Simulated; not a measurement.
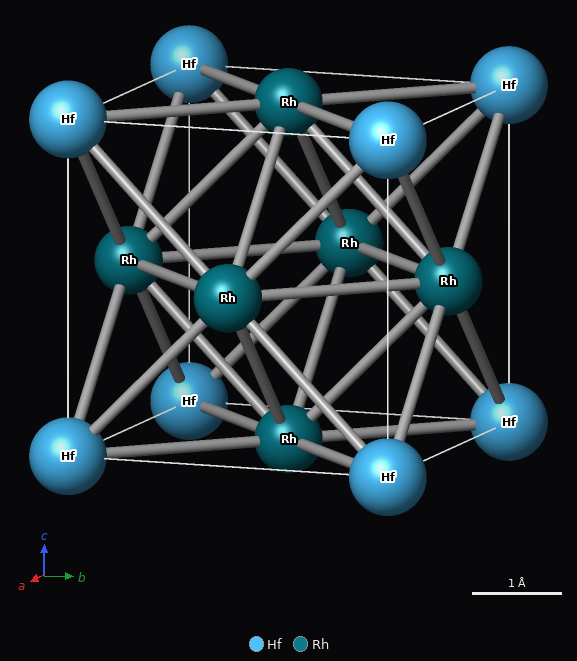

Lattice vibrations of crystalline HfRh3, space group Pm-3m (No. 221), at the zone centre. A ball-and-stick model of the cell of the calculation, seen slightly off an axis.

The calculation used an electronic-structure code, DFT LDA, scalar-relativistic, plane waves, PAW. Set-up: plane-wave cutoff 420 eV; k-point mesh 12 × 12 × 12; occupations fermi dirac; smearing width 0.15 eV; no spin polarisation.

The frequencies depend somewhat on the k-mesh and the smearing.

Question: List the optical modes.

Answer: The calculation's cell holds 4 atoms, so there are 9 optical modes, in 3 levels. The optical modes span 2T₁u + T₂u. No level is unstable.

| level | symmetry | frequency (cm⁻¹) | activity |
| --- | --- | --- | --- |
| 1 | T₁u | 138 | infrared-active |
| 2 | T₂u | 182 | silent |
| 3 | T₁u | 216 | infrared-active |

In this calculation the crystal has no gap, so free carriers would screen its infrared response.

The displacement patterns (one member of each degenerate set):

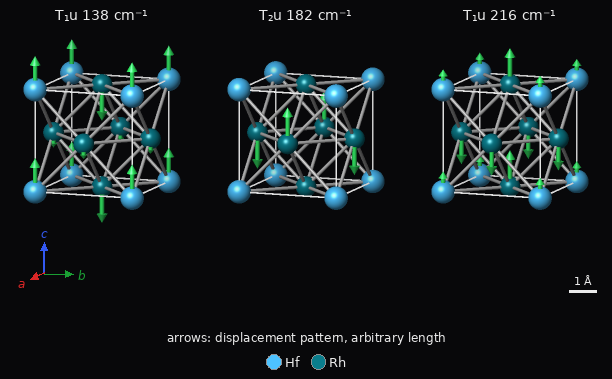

A run of the LDA phonon calculation behind this took 15 min on one thread of Intel Xeon Platinum 8259CL (Skylake/Cascade Lake), with a peak memory of 2.1 GiB. The command was `dft run input.yaml --threads 1 --pin off --max-ram 3072MiB --backend cpu --events-out ev --progress --plain --runs-dir out`. The host was shared, and the program was a development build.
